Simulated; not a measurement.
```
Cu O
1.0
     2.08747   -2.08223    0.04426
     2.08747    2.08223    0.04426
    -0.11399    0.00000    5.14997
Cu O
2 2
Direct
  0.50000 0.00000 0.50000
  0.00000 0.50000 0.00000
  0.50025 0.49975 0.25000
  0.49975 0.50025 0.75000
```

Space group Cccm; a cell that goes back to a database of computed crystals (as listed there, or changed since), not necessarily the ambient phase; computed without spin polarisation.

Method: DFT PBE, scalar-relativistic, plane waves, PAW.

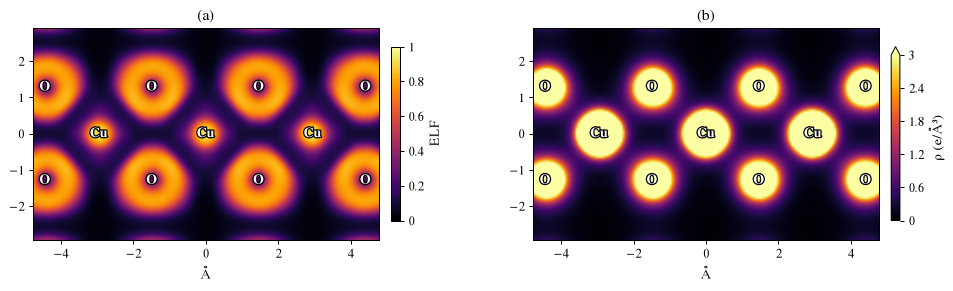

CuO. (a) electron localisation function; (b) valence electron density on the (100) plane of the standardised cell.

The density is the valence pseudo-density of a PAW calculation; it isn't the true density close to the nuclei.

**What does the map show?**

The section cuts through Cu and O sites. Cu–O (1.96 Å): the density is about 0.64 e/Å³ at the midpoint; the ELF peaks at about 0.85 in the valence shell of O, 0.6 Å from its nucleus, and is about 0.20 at the midpoint (no localised pair shows between them). Between the atoms the lowest density in this plane is 0.03 e/Å³. The features right at Cu lie inside the PAW spheres, where the map follows smoothed inner orbitals and isn't to be read closely.

**Does the calculation make it a metal, or give it a gap?**

It has no gap at the Fermi level in this calculation; for some compounds with open d or f shells that is a failure of the functional, or of the magnetic order tried, and not a property.

Time and hardware: the PBE cell relaxation behind this (4 atoms in its input) took 5.4 min on one thread of Arm Neoverse V1, with a peak memory of 0.67 GiB. The command was `dft run input.yaml --threads 1 --pin off --max-ram 2560MiB --backend cpu --events-out ev --progress --plain --runs-dir out`. The host was shared with other jobs. The program was a development build.
